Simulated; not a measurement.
System: CrF3.

```xyz
24
Lattice="4.7273 0.0000 0.0000 -2.3636 4.0939 0.0000 0.0000 0.0000 13.3713" Properties=species:S:1:pos:R:3 pbc="T T T"
Cr    0.0000    2.7293    2.2286
Cr    0.0000    0.0000    6.6856
Cr    2.3637    1.3646   11.1427
Cr    0.0000    0.0000    0.0000
Cr    2.3637    1.3646    4.4570
Cr    0.0000    2.7293    8.9142
F     0.7469    1.3646    1.1142
F     3.1105    2.7293    5.5714
F     3.1105    0.0000   10.0285
F     0.8084    4.0584    1.1142
F     0.8083    1.3292    5.5714
F    -1.5553    2.6938   10.0285
F    -1.5553    2.7648    1.1142
F     3.1720    0.0355    5.5714
F     0.8084    1.4001   10.0285
F     1.6167    0.0000    3.3428
F    -0.7469    1.3646    7.7999
F     1.6167    2.7293   12.2570
F    -0.8084    1.4001    3.3428
F     1.5553    2.7648    7.7999
F     1.5553    0.0355   12.2570
F     1.5553    2.6938    3.3428
F    -0.8083    4.0584    7.7999
F     3.9189    1.3292   12.2570
```

Space group R-3c; computed pressure about 2 GPa in this cell; Hubbard U of 2.01 eV on Cr d only; site moments Cr: +2.4 μB (×3) and −2.4 μB (×3) in one cell of 24 atoms (antiferromagnetic in this solution, which needn't be the ground state, with every nearest magnetic neighbour opposed); spin-polarised.

Theory: DFT, PAW plane waves, r2SCAN+U.

**Predict the electron localisation function between the atoms.**

Cr–F (1.91 Å): the ELF peaks at about 0.80 in the valence shell of F, 0.6 Å from its nucleus, and is about 0.10 at the midpoint (no localised pair shows between them).

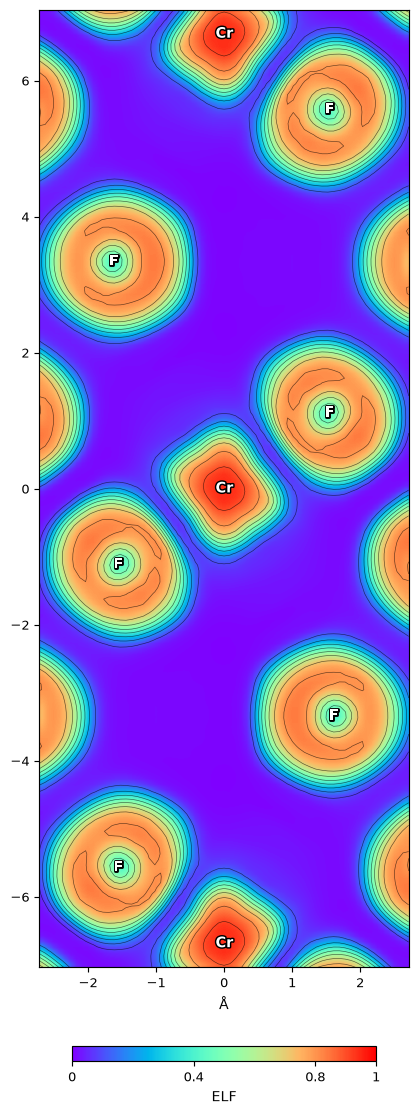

Computed electron localisation function on the (010) plane of the conventional cell. 

Time and hardware: the run behind this (8 atoms in its input) took 55 s of wall time on one thread (processor not recorded). The program was a development build.
